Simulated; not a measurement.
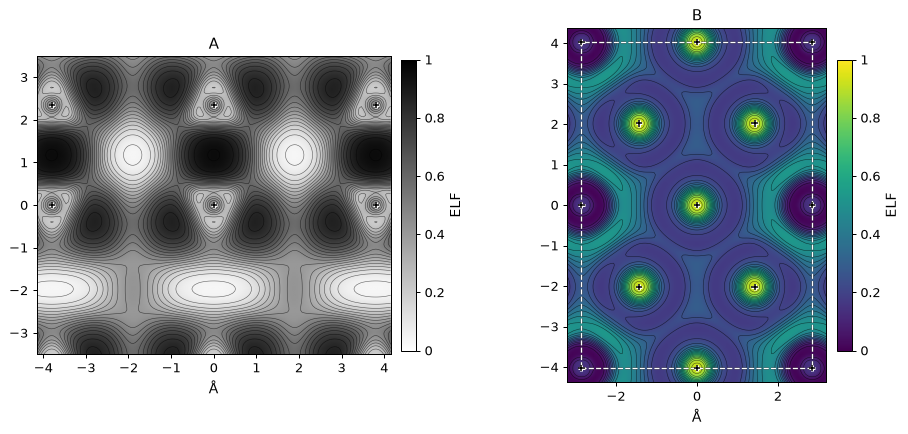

The electron localisation function of 2 systems, each on a plane through atoms (crosses mark nuclei in the plane).

All numbers below come from DFT LDA, scalar-relativistic, plane waves, PAW.

System 1: Si, the (010) plane of the conventional cell. Space group P6₃/mmc; a cell that goes back to a database of computed crystals (as listed there, or changed since), not necessarily the ambient phase.

```cif
data_structure
_symmetry_space_group_name_H-M 'P 1'
_symmetry_Int_Tables_number 1
_cell_length_a 3.8020
_cell_length_b 3.8020
_cell_length_c 6.2891
_cell_angle_alpha 90.000
_cell_angle_beta 90.000
_cell_angle_gamma 120.000
_cell_volume 78.73
loop_
_atom_site_label
_atom_site_type_symbol
_atom_site_fract_x
_atom_site_fract_y
_atom_site_fract_z
_atom_site_occupancy
Si1 Si 0.33333 0.66667 0.06303 1
Si2 Si 0.66667 0.33333 0.56303 1
Si3 Si 0.33333 0.66667 0.43697 1
Si4 Si 0.66667 0.33333 0.93697 1
```

System 2: AlCu3, the (110) plane of the conventional cell. Space group Fm-3m; a cell that goes back to a database of computed crystals (as listed there, or changed since), not necessarily the ambient phase; computed without spin polarisation.

```
Al Cu
1.0
     5.69914    0.00000    0.00000
     0.00000    5.69914    0.00000
     0.00000    0.00000    5.69914
Al Cu
4 12
Direct
  0.00000 0.00000 0.00000
  0.50000 0.50000 0.00000
  0.50000 0.00000 0.50000
  0.00000 0.50000 0.50000
  0.50000 0.00000 0.00000
  0.00000 0.50000 0.00000
  0.00000 0.00000 0.50000
  0.50000 0.50000 0.50000
  0.25000 0.25000 0.25000
  0.75000 0.75000 0.25000
  0.75000 0.25000 0.75000
  0.25000 0.75000 0.75000
  0.75000 0.25000 0.25000
  0.25000 0.75000 0.25000
  0.25000 0.25000 0.75000
  0.75000 0.75000 0.75000
```

### Which map belongs to which system?

Panel A is system 1, Si: the plane holds Si. Si–Si (2.35 Å): the ELF peaks at about 0.95 between the atoms: a shared electron pair. Panel B is system 2, AlCu3: the plane holds Al and Cu. Al–Cu (2.47 Å): the ELF is about 0.40 at the midpoint.

Run times: of two timed runs behind this (LDA cell relaxation; inputs of 4 atoms), the shorter took 9.7 s of wall time and the longer 36 s, on 1 to 2 threads of Arm Neoverse N1 or Intel Xeon 6975P-C (Granite Rapids). Launch command of the longer: `dft run input.yaml --threads 1 --pin off --max-ram 1228MiB --backend cpu --events-out ev --progress --plain --runs-dir out`. The hosts were shared, so the times are rough. The program was a development build.
